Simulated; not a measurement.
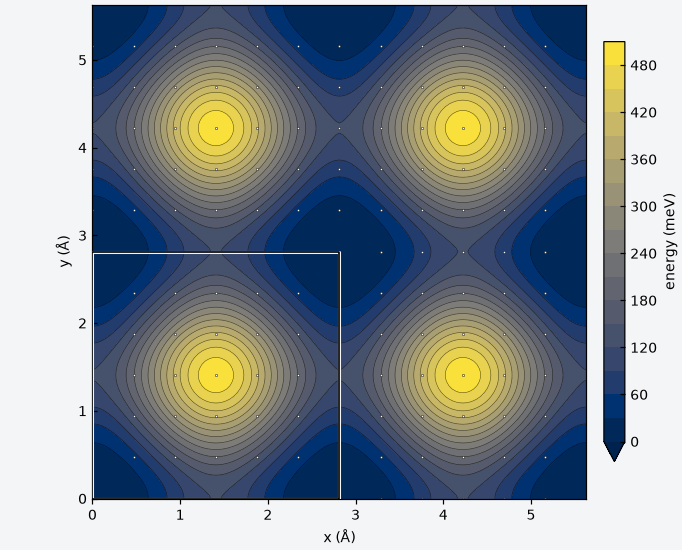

Cl on an Al(100) slab cut from the Fm-3m phase, its upper half relaxed before the scan (12 atoms of substrate and one adsorbate in a 2 × 2 cell). 
- Cl is moved over the surface cell at a fixed height above a rigid substrate; the origin of the map has the adsorbate above Al9; the height is held at 2.20 Å.
- Places are given modulo a cell vector. The map is drawn in real space over the plane of the surface.
- Grid: 6 × 6 points; 10 points were computed and 26 follow by symmetry.
- Places are given in fractions of the 1 × 1 surface cell.
- Energies: meV, counted from the lowest grid point.
- The runs have no spin polarisation, so an open-shell adsorbate far from the surface lies too high. At a fixed height the lowest place need not be the adsorption site.
- Level of theory: DFT PBE+D3(BJ), scalar-relativistic, plane waves, PAW. Settings: cutoff 420 eV, k-mesh 5×5×1, gaussian smearing 0.1 eV, no spin polarisation.

In the figure: filled contours, dots at the grid points, the outline of one cell of the 2 × 2 shown. Between grid points the surface is interpolated.

The lowest grid point is at the top site over a surface Al atom, (0/6, 0/6) of the cell vectors. It is the only kind of minimum in the scanned range. The highest grid point, a fourfold hollow over a second-layer Al atom, (3/6, 3/6) of the cell vectors, lies 501 meV above the lowest. On the interpolated surface the easiest way out of the lowest well to its copy in the next cell or period passes a barrier of about 121 meV. At the lowest point the adsorbate has 1 Al at 2.20 Å as nearest neighbours, at the highest 4 Al at 2.97 Å.

The system is changed to Cl on a Ti(100) slab cut from the Fm-3m phase, its upper half relaxed before the scan (12 atoms of substrate and one adsorbate in a 2 × 2 cell); all else is set up alike.

### How does the landscape change?

The minimum (interpolated where it lies between grid points) moves from the top site over a surface Al atom, (0/6, 0/6) of the cell vectors to a fourfold hollow over a second-layer Ti atom, (3/6, 3/6) of the cell vectors. The highest place moves from a fourfold hollow over a second-layer Al atom, (3/6, 3/6) of the cell vectors to the top site over a surface Ti atom, (0/6, 0/6) of the cell vectors. The span from the lowest to the highest grid point shrinks from 501 to 356 meV. The easiest pass out of the lowest well goes from about 121 to about 37 meV on the interpolated surfaces. In the new map: at the lowest point the adsorbate has 4 Ti at 2.99 Å as nearest neighbours, at the highest 1 Ti at 2.20 Å.

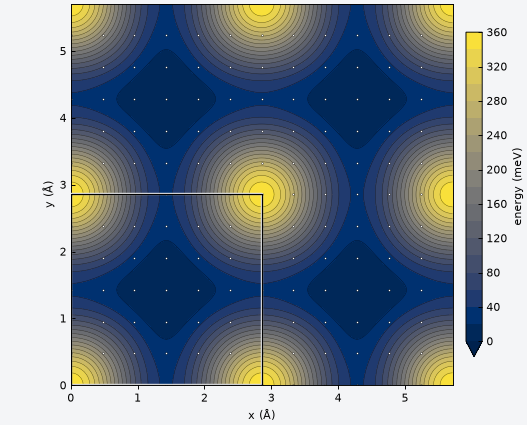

The map after the change, on a colour scale of its own. Drawn: filled contours, dots at the grid points, the outline of one cell of the 2 × 2 shown. Between grid points the surface is interpolated.

PAW datasets: the set soft_1.

Run times: of two timed runs behind this (inputs of 13 atoms), the shorter needed 3.4 min of wall time and the longer 15 min, on 1 to 2 threads of Intel Xeon Platinum 8259CL (Skylake/Cascade Lake) or Intel Xeon at 2.5 GHz (Skylake/Cascade Lake). Launch command of the longer: `dft run input.yaml --threads 2 --pin off --max-ram 6144MiB --backend cpu --events-out ev --progress --plain --runs-dir out`. The hosts were shared with other jobs. The program was a development build.
